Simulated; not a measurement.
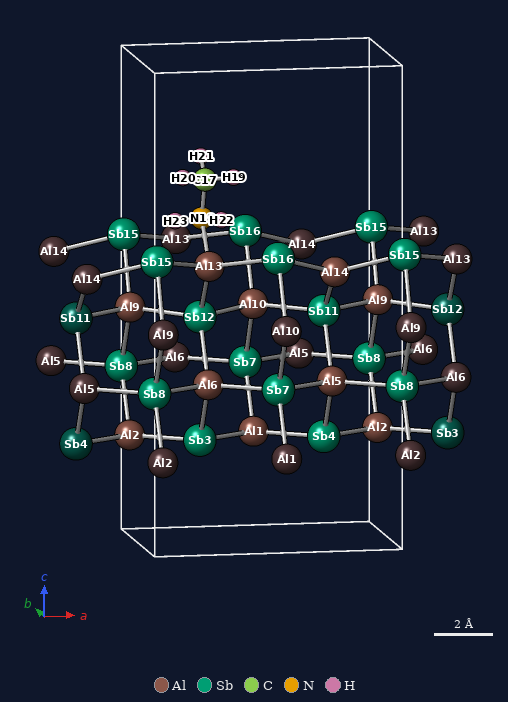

*The input geometry (ball-and-stick view of the cell of the calculation, with the vacuum cut short, seen slightly off an axis; neighbours outside the cell are drawn fainter; atoms are numbered from 1 in the order of the input).*

## Run report: Al$_{8}$Sb$_{8}$H$_{5}$CN, single-point calculation (part 1 of 2)

- system: Al$_{8}$Sb$_{8}$H$_{5}$CN (slab, 23 atoms in the cell)
- method: DFT PBE+D3(BJ), scalar-relativistic, plane waves, PAW, no spin polarisation

The structure derives from an entry of the Crystallography Open Database. It belongs to a series of runs on one base structure; here: the whole at its places in the relaxed adsorbed structure. Figures and captions count atoms from 1; the log counts them from 0 in places.

### Log
```
Engine: dft, aarch64-unknown-linux-gnu
Pseudopotentials: kind: paw
Pseudopotential: Al, paw, valence charge 3, recommended cutoff 420 eV (normal), Al.paw
Pseudopotential: Sb, paw, valence charge 15, recommended cutoff 420 eV (normal), Sb.paw
Pseudopotential: C, paw, valence charge 4, recommended cutoff 420 eV (normal), C.paw
Pseudopotential: N, paw, valence charge 5, recommended cutoff 420 eV (normal), N.paw
Pseudopotential: H, paw, valence charge 1, recommended cutoff 420 eV (normal), H.paw
Functional definition: PBE
  parameter kappa = 0.804
  parameter beta = 0.06672455060314922
  exchange = pbe_x(kappa = kappa, mu = beta*pi^2/3)
  correlation = pbe_c(beta = beta)
Crystal: 23 atoms, lattice volume = 1436.811 Å³
Basis set: ecut = 420 eV, 28153 PW (Γ), exchange–correlation on 120×90×360 points (8 copies of the dense FFT grid, shifted against one another)
Bands: 102, of which v1, the nominal top of the filled ones, is band 79 counted from 1 (78 counted from 0)
Symmetry: 1 space group operations
Space group: P1 (ITA 1), of the structure as read, at distance tolerance 1.1e-4 Å
k-points: 4 of 6 (time reversal used)
Non-local potential: Al, projectors of the file, l = 0: 2, l = 1: 2, l = 2: 1
Non-local potential: Sb, projectors of the file, l = 0: 2, l = 1: 2, l = 2: 2, l = 3: 2
Non-local potential: C, projectors of the file, l = 0: 2, l = 1: 2, l = 2: 1
Non-local potential: N, projectors of the file, l = 0: 2, l = 1: 2, l = 2: 1
Non-local potential: H, projectors of the file, l = 0: 2, l = 1: 1
PAW form: soft (Blöchl's): semilocal exchange-correlation on the pseudo side does not see the compensation charge
PAW one-centre angular grid: Al, 110 points (default); XC on 64 Gauss nodes
PAW one-centre angular grid: Sb, 590 points (default); XC on 64 Gauss nodes
PAW one-centre angular grid: C, 110 points (default); XC on 64 Gauss nodes
PAW one-centre angular grid: N, 110 points (default); XC on 64 Gauss nodes
PAW one-centre angular grid: H, 110 points (default); XC on 64 Gauss nodes
Initial density: superposition of atomic densities (neutral atoms: chi_scale 0, normalization atom), corrected by the library's trained network
Initial wavefunctions: pseudopotential atomic-orbital guess
Functional: x = pbe(κ = 0.804, μ = 0.2195149727645171), c = pbe(β = 0.06672455060314922)
SCF iter   1: F=—  HF=-56894.446592 eV  |F-HF|=—  |Δ(HF+E_count)|=         —  Δρ=2.01e-3  dr2=3.09e-1  ethr=1.77e-3  p=0.184 e·Å  D=2.32e-2 V/Å  ΔV_dip=-0.62 eV  dr2_dipole=5.24e-3  V_vac-E_F(+/−)=3.91/4.53 eV  ⟨swp⟩=7.5  Hψ=1791  notcnv=0  defer=24
efield: sawtooth ramp at fractional position 0.9618 (placed from the atoms, in the widest stretch of the axis that holds none; the zero of the levels goes with the place), width 0.0400; the density the first Hamiltonian is built on has a dipole p = 0.184 e·Å; the dipole correction subtracts the counter field D = 2.32e-2 V/Å, which shifts the + side's vacuum level by -0.62 eV against the − side's; the planar-averaged density in the ramp window peaks in size at 7.0e-6 e/Å³
preconditioner: auto → Resta (q_TF=auto, 1.888 Å⁻¹)  ε∞=2.2  [insulator: Δε(μ)=0.754 eV  Ē_g=7.613 eV  σ=0.050 eV  W_gap=1.00  n_scr=166 (ndim 8)  ℏωp=8.4 eV  f_vac=0.584  D(μ)=0.00/eV (n_scr^D=0)  ε∞_Penn≈2.2  vacuum switching on, ρ_ref=4.2e-3 e/Å³]
SCF iter   2: F=—  HF=-56894.403014 eV  |F-HF|=—  |Δ(HF+E_count)|=   4.36e-2  Δρ=1.01e-3  dr2=1.71e-1  ethr=1.95e-4  p=0.167 e·Å  D=2.10e-2 V/Å  ΔV_dip=-0.56 eV  dr2_dipole=9.53e-2  V_vac-E_F(+/−)=3.81/4.38 eV  ⟨swp⟩=3.0  Hψ=632  notcnv=0  defer=67
SCF iter   3: F=—  HF=-56894.399337 eV  |F-HF|=—  |Δ(HF+E_count)|=   3.68e-3  Δρ=9.20e-4  dr2=1.81e-1  ethr=1.08e-4  p=0.368 e·Å  D=4.64e-2 V/Å  ΔV_dip=-1.25 eV  dr2_dipole=5.44e-2  V_vac-E_F(+/−)=3.25/4.50 eV  ⟨swp⟩=3.8  Hψ=459  notcnv=0  defer=67
SCF iter   4: F=—  HF=-56894.381132 eV  |F-HF|=—  |Δ(HF+E_count)|=   1.82e-2  Δρ=3.84e-4  dr2=6.92e-3  ethr=1.08e-4  p=0.333 e·Å  D=4.19e-2 V/Å  ΔV_dip=-1.13 eV  dr2_dipole=3.16e-4  V_vac-E_F(+/−)=3.29/4.42 eV  ⟨swp⟩=1.5  Hψ=474  notcnv=0  defer=66
SCF iter   5: F=—  HF=-56894.382197 eV  |F-HF|=—  |Δ(HF+E_count)|=   1.07e-3  Δρ=1.71e-4  dr2=8.22e-4  ethr=4.38e-6  p=0.352 e·Å  D=4.43e-2 V/Å  ΔV_dip=-1.19 eV  dr2_dipole=4.22e-6  V_vac-E_F(+/−)=3.21/4.40 eV  ⟨swp⟩=2.0  Hψ=479  notcnv=0  defer=66
SCF iter   6: F=—  HF=-56894.382388 eV  |F-HF|=—  |Δ(HF+E_count)|=   1.91e-4  Δρ=7.65e-5  dr2=1.54e-4  ethr=5.20e-7  p=0.358 e·Å  D=4.51e-2 V/Å  ΔV_dip=-1.21 eV  dr2_dipole=1.66e-7  V_vac-E_F(+/−)=3.18/4.39 eV  ⟨swp⟩=2.0  Hψ=477  notcnv=0  defer=66
SCF iter   7: F=—  HF=-56894.382449 eV  |F-HF|=—  |Δ(HF+E_count)|=   6.04e-5  Δρ=2.14e-5  dr2=1.66e-5  ethr=9.74e-8  p=0.358 e·Å  D=4.51e-2 V/Å  ΔV_dip=-1.21 eV  dr2_dipole=1.50e-6  V_vac-E_F(+/−)=3.18/4.39 eV  ⟨swp⟩=2.0  Hψ=489  notcnv=0  defer=66
SCF iter   8: F=—  HF=-56894.382434 eV  |F-HF|=—  |Δ(HF+E_count)|=   1.48e-5  Δρ=1.01e-5  dr2=1.59e-6  ethr=1.05e-8  p=0.358 e·Å  D=4.51e-2 V/Å  ΔV_dip=-1.21 eV  dr2_dipole=4.03e-10  V_vac-E_F(+/−)=3.17/4.39 eV  ⟨swp⟩=2.0  Hψ=493  notcnv=0  defer=66
SCF iter   9: F=—  HF=-56894.382437 eV  |F-HF|=—  |Δ(HF+E_count)|=   3.51e-6  Δρ=3.64e-6  dr2=2.96e-7  ethr=1.01e-9  p=0.358 e·Å  D=4.50e-2 V/Å  ΔV_dip=-1.21 eV  dr2_dipole=5.38e-9  V_vac-E_F(+/−)=3.18/4.39 eV  ⟨swp⟩=2.0  Hψ=493  notcnv=0  defer=66
SCF iter  10: F=-56894.382438 eV  HF=-56894.382438 eV  |F-HF|=2.29e-8  |Δ(HF+E_count)|=   4.44e-7  Δρ=9.41e-7  dr2=2.95e-8  ethr=6.33e-11  p=0.358 e·Å  D=4.50e-2 V/Å  ΔV_dip=-1.21 eV  dr2_dipole=5.27e-11  V_vac-E_F(+/−)=3.18/4.39 eV  ⟨swp⟩=18.2  Hψ=2566  notcnv=0
SCF 1 converged in 10 iterations: F = -56894.382438 eV  dr2 = 2.95e-8
  greatest PAW one-centre occupation: 0.995 electrons in one spin orbital (limit 2), on the Sb atom at site 14 (counted from 0), in its partial waves of l = 2
```

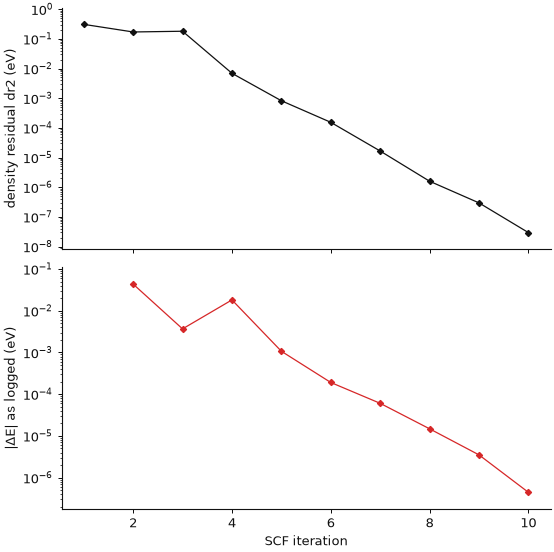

*Convergence of the self-consistent field: density residual dr2 and size of the energy change against the SCF iteration.*

The residual falls almost steadily, with no more than small rises.

```
SCF converged after 10 iterations
Free energy (F): -56894.382438 eV
Harris-Foulkes:  -56894.382438 eV  (|F-HF|=2.29e-8)
Internal energy: -56894.382438 eV  (E = F + TS)
E sigma→0 (E₀):  -56894.382438 eV
Fermi energy:    -0.208076 eV
Dipole field:    D = 0.045022 V/Å  (p = 0.357490 e·Å, saw-weighted, corrected)
Work function:   Φ+ = 3.1758 eV   Φ− = 4.3855 eV
Levels:          The Fermi level and band energies are counted from a zero that moves with the ramp; work functions are not
--- Per-component energies (eV) ---
  E_band       = -2719.822189
  E_kinetic    = 2120.213743
  E_local      = -93292.844801  (includes V_loc(G=0)·N_el)
  E_nonlocal   = 3072.366665
  E_hartree    = 45294.686711
  E_xc         = -1566.283295
  E_vxc        = -1179.325470  (∫ρ·V_xc dr)
  E_paw        = -40584.000844  (= ΣΔE_a)
  E_vpaw       = -4037.984757  (= ΣTr[D̂ρ^β])
  E_aug_tail   = -0.006668  (compensation charges beyond the density's cutoff)
  E_efield     = 0.008047  (sawtooth field / dipole correction)
  E_vefield    = 8.380590  (∫n·V_field dr)
  E_ewald      = 28065.580578
  E_disp       = -4.102574  (pairwise vdW)
  E_smearing   = -0.000000  (= −TS)
  E_closure    = 0.000000  (closes the sum)
  Σ components = -56894.382438   (vs F -56894.382438, Δ=0.00e0)
--- Forces (eV/Å), atoms counted from 1 ---
  atom   1  Al    -0.03134719    -0.77699583     1.08122442
  atom   2  Al     0.03266507    -0.77731190     1.08261824
  atom   3  Sb     0.00092005     0.15433350    -1.15628794
  atom   4  Sb     0.00012633     0.13483588    -1.07882409
  atom   5  Al     0.00386824     0.36067559     0.25197219
  atom   6  Al    -0.00099263     0.26975033     0.08931220
  atom   7  Sb     0.02794631     0.31699311    -0.14037977
  atom   8  Sb    -0.02308301     0.31255141    -0.13119793
  atom   9  Al     0.00242018     0.00066271    -0.00820971
  atom  10  Al    -0.00737519     0.00383525     0.00420708
  atom  11  Sb     0.00591718     0.00224445     0.00247183
  atom  12  Sb    -0.00426869    -0.00222040     0.00064768
  atom  13  Al     0.00381315     0.00231554     0.00034130
  atom  14  Al    -0.00363324    -0.00346348     0.00503967
  atom  15  Sb    -0.00476481     0.00714393     0.00194124
  atom  16  Sb     0.00256487     0.00187260    -0.00029281
  atom  17  C     -0.00049518    -0.00461521     0.01343225
  atom  18  N     -0.00329666    -0.03313220    -0.01832503
  atom  19  H     -0.02182912     0.01508821    -0.00764155
  atom  20  H      0.02079083     0.01092563    -0.00334446
  atom  21  H     -0.00581596    -0.01046603     0.00248070
  atom  22  H      0.00028104     0.00343440     0.00203993
  atom  23  H      0.00559109     0.01152020     0.00675436
  max |Σ_I F_I| component: 2.23e-5 eV/Å
--- Band table (eV) ---
  k-point 0: bands = ["-28.7467", "-28.7453", "-28.7438", "-28.7411", "-28.7394", "-28.7274", "-28.7266", "-28.7248", "-28.7217", "-28.7178", "-28.7160", "-28.7117", "-28.7085", "-28.7052", "-28.6945", "-28.6278", "-28.6272", "-28.6151", "-28.6086", "-28.5945", "-28.4818", "-28.4769", "-28.4601", "-28.4563", "-28.4330", "-28.4288", "-28.4183", "-28.4146", "-28.4095", "-28.4055", "-28.2671", "-28.2585", "-28.2226", "-28.2156", "-28.1758", "-28.1536", "-28.1352", "-28.1245", "-28.1032", "-28.0822", "-20.1320", "-14.0899", "-10.8499", "-10.1338", "-10.0698", "-9.6664", "-9.6022", "-9.3238", "-9.0243", "-8.9962", "-8.9361", "-8.7896", "-8.0049", "-6.5861", "-5.9735", "-5.6895", "-5.5676", "-5.3098", "-5.0787", "-5.0212", "-4.6001", "-3.6557", "-3.2349", "-3.2279", "-2.9176", "-2.6624", "-2.6188", "-2.4324", "-2.3585", "-2.2759", "-2.2685", "-2.0754", "-1.7270", "-1.4982", "-1.3983", "-0.9245", "-0.6982", "-0.5765", "-0.5328", "0.1153", "0.3027", "0.4377", "1.0607", "1.2967", "1.5648", "1.6391", "1.7714", "1.7814", "1.9365", "2.2311", "2.3768", "2.5629", "2.7213", "2.9470", "2.9617", "3.0519", "3.2239", "3.4492", "3.4965", "3.6851", "3.8158", "3.8337"]
```

The PBE+D3(BJ) single point behind this (23 atoms in its input) took 30 s on 4 threads of Arm Neoverse V2, with a peak memory of 2.5 GiB. Launch command: `dft run input.yaml --threads 4 --pin off --max-ram 10240MiB --backend cpu --events-out ev --progress --plain --runs-dir out`. The host was shared, and the program was a development build.
